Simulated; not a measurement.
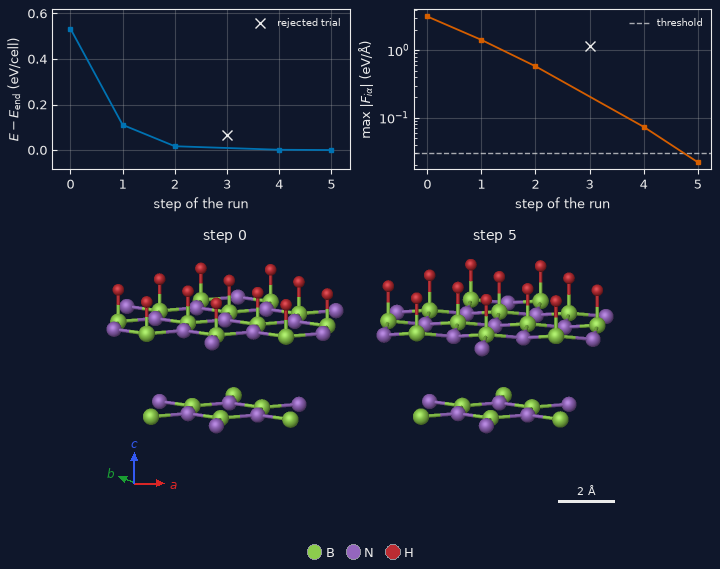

First and last geometry of a constrained relaxation of a slab of composition B5HN5 (cut from the P-6m2 phase), with the history of the run. Style: ball-and-stick. Shown: the atoms within 5.0 Å of the atom that moves most (axes of the 3 × 2 repeat of the cell, outlined in the plane, without the vacuum), slightly off an axis.

Case: H put at a top B site. The slab is the (0 0 1) face of BN with H on it. 4 atoms are held fixed.

Computed with an electronic-structure code, DFT PBE+D3(BJ), scalar-relativistic, plane waves, PAW.

Input
```yaml
crystal:
  lattice:
    - [2.50612329, 0.0, 0.0]
    - [-1.253061645, 2.1703664342, 0.0]
    - [0.0, 0.0, 32.1947148891]
  atoms:
    - { symbol: B, position: [0.0, 0.0, 0.2640184897] }
    - { symbol: "N", position: [0.6666666667, 0.3333333333, 0.2640184897] }
    - { symbol: B, position: [0.3333333333, 0.6666666667, 0.3664787454] }
    - { symbol: "N", position: [0.0, 0.0, 0.3664787454] }
    - { symbol: B, position: [0.0, 0.0, 0.4689390012] }
    - { symbol: "N", position: [0.6666666667, 0.3333333333, 0.4689390012] }
    - { symbol: B, position: [0.3333333333, 0.6666666667, 0.571399257] }
    - { symbol: "N", position: [0.0, 0.0, 0.571399257] }
    - { symbol: B, position: [0.0, 0.0, 0.6738595127] }
    - { symbol: "N", position: [0.6666666667, 0.3333333333, 0.6738595127] }
    - { symbol: H, position: [0.0, 0.0, 0.7098902713], spin: 1.0 }
basis:
  ecutwfc: 420
kpoints:
  mp_grid: { grid: [12, 12, 1] }
hamiltonian:
  xc: pbe
  dispersion: d3bj
scf:
  occupations: { method: gaussian, width: 0.05 }
output:
  forces: true
  eigenvalues: true
  populations: true
magnetization:
  spin_polarized: true
relax:
  adjacent_minimum: "off"
  f_tol: 0.03
  max_steps: 70
  constraints: [{ sites: [0, 1, 2, 3] }]
efield:
  axis: 3
  dipole_correction: true
```

### Read the history and describe the run.

It converged. The energy falls by 0.533 eV per cell of the calculation in 4 accepted moves (5 points after the start). The largest force component goes from 3.2 to 0.022 eV/Å. The line search rejected the trial step at point 3 of the run, counted from 0. N10 moves most: 0.21 Å along the normal (−c). Largest moves by element: N 0.21 Å, H 0.14 Å, B 0.02 Å. The cell stays as it was. Some distances before and after: B9–H11 1.160 → 1.273 Å, B9–N10 1.447 → 1.466 Å. Among the angles between lasting bonds that change: N10–B9–H11 90.0° → 99.3°, N10–B9–N10 120.0° → 117.4°, B9–N10–B9 120.0° → 117.4°. The program noted that the starting moments weren't kept. The run took about 4 core-minutes on a shared host.

Limits of the set-up: the periodic images lie only 2.5 Å apart, so the values are limited by the cell's size.
